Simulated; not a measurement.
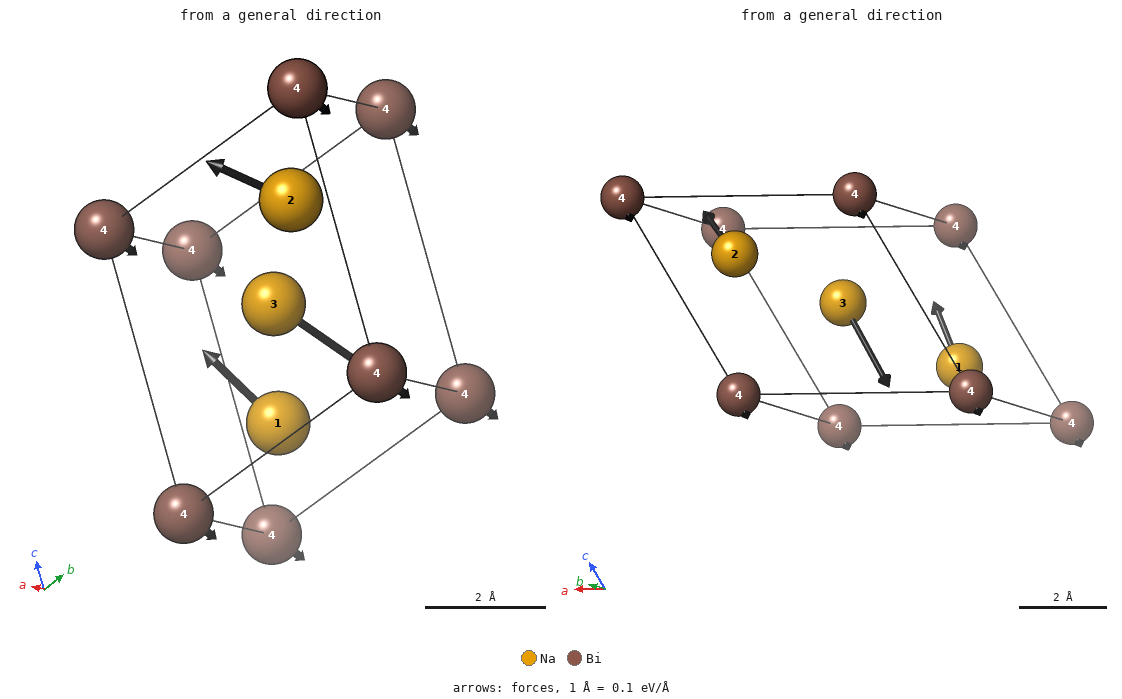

View from two general directions, drawn as a spheres-only model. Lines trace the edges of the simulation cell. The arrows are the computed forces on the atoms.

System: Na3Bi. The numbers come from an electronic-structure code, DFT PBEsol, scalar-relativistic, plane waves, PAW, using plane-wave cutoff 420 eV, k-points on an 8×8×8 grid, Gaussian smearing of 0.1 eV, no spin polarisation.

### Has this structure been optimised to equilibrium?

No. The atoms still feel forces of up to about 0.21 eV/Å, far above a usual threshold of 0.01 to 0.03 eV/Å.

### Which atom carries the strongest force?

Na3, about 0.21 eV/Å.

Provenance: a structure listed in the Materials Project. The cell was then strained or its atoms displaced on purpose. The program was used for an electronic-structure calculation on it.

Run time: the PBEsol single point behind this (4 atoms in its input) took 37 s (wall time) on one thread (processor not recorded). The program was a development build.
